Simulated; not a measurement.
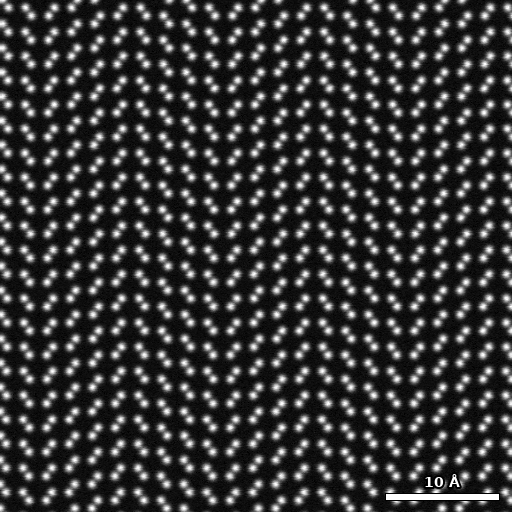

Dark-field STEM-like image of C (P6_3/mmc, No. 194). The image is simulated as a sum over atoms of Z^1.6, blurred by a 0.50 Å probe (no channelling). The display is stretched by a gamma of 0.65; percentages refer to the linear signal. Shot noise and a slight drift were added. Model: coordinates from a relaxation with DFT r2SCAN, scalar-relativistic, plane waves, PAW.

```
C
1.0
     2.51361    0.00000    0.00000
    -1.25681    2.17685    0.00000
     0.00000    0.00000   16.50274
C
16
Cartesian
  0.0000 0.0000 15.7320
  1.2568 0.7256 4.9084
  0.0000 1.4512 13.1598
  1.2568 0.7256 3.3429
  0.0000 1.4512 1.2850
  0.0000 1.4512 5.4260
  0.0000 1.4512 6.9664
  1.2568 0.7256 11.0767
  0.0000 1.4512 11.5943
  0.0000 0.0000 7.4807
  0.0000 0.0000 0.7707
  0.0000 1.4512 2.8253
  1.2568 0.7256 13.6774
  0.0000 0.0000 9.0221
  1.2568 0.7256 9.5364
  1.2568 0.7256 15.2177
```

**Along which zone axis is the crystal seen: [210], [100] or [311]? (Directions equivalent by symmetry count as one.)**

[100]. The projected cells are 1.26 × 8.25 Å, 90° for [210]; 2.18 × 16.50 Å, 90° for [100]; 2.35 × 2.41 Å, 116° for [311], and the image repeats as the [100] one does.

The r2SCAN cell relaxation behind this (16 atoms in its input) took 30 s of wall time on one thread (processor not recorded). The program was a development build.
